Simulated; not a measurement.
Here is a crystal structure:

```xyz
12
Lattice="2.4557 0.0000 0.0000 -1.2279 2.1267 0.0000 0.0000 0.0000 21.7358" Properties=species:S:1:pos:R:3 pbc="T T T"
C     0.0000    0.0000   19.9747
C     0.0000    1.4178   19.9747
C     0.0000    0.0000   16.2517
C     0.0000    1.4178   16.2516
C     1.2279    0.7089    5.4842
C     0.0000    0.0000    5.4841
C     1.2279    0.7089    1.7611
C     0.0000    0.0000    1.7611
C     0.0000    1.4178   12.7295
C     1.2279    0.7089   12.7294
C     0.0000    1.4178    9.0064
C     1.2279    0.7089    9.0063
```

### Work out the structure from the coordinates.

The element is carbon. Space group: R-3m (No. 166). Lattice: rhombohedral (trigonal R). The cell holds twelve atoms. Each C is bonded to three C in a trigonal planar arrangement at 1.42 Å. The contacts within bonding distance build C layers parallel to (001).

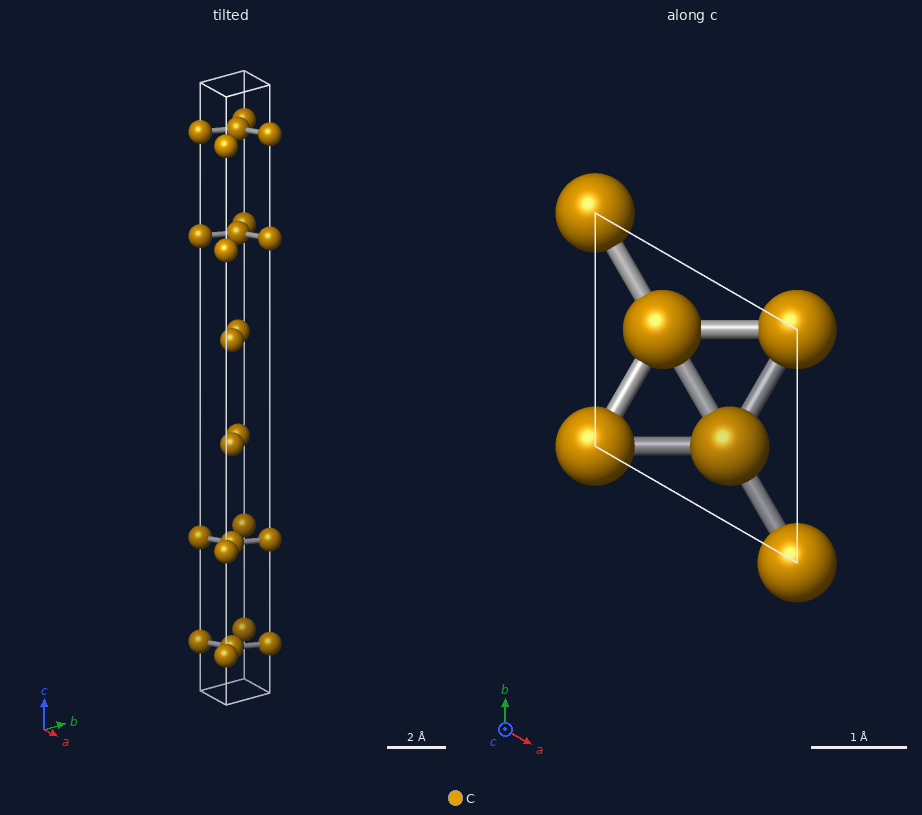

This ball-and-stick model is shown slightly off an axis and along the c axis. One conventional unit cell is framed, with atoms on its boundary repeated.

Provenance: a structure listed in the Materials Project. What is shown is the relaxed result from DFT r2SCAN, scalar-relativistic, plane waves, PAW.

A run of the r2SCAN cell relaxation behind this (4 atoms in its input) needed 96 s of wall time on one thread of Arm Neoverse V1, with a peak memory of 0.65 GiB. Launch command: `dft run input.yaml --threads 1 --pin off --max-ram 2560MiB --backend cpu --events-out ev --progress --plain --runs-dir out`. The host was shared, so the time is rough. The program was a development build.
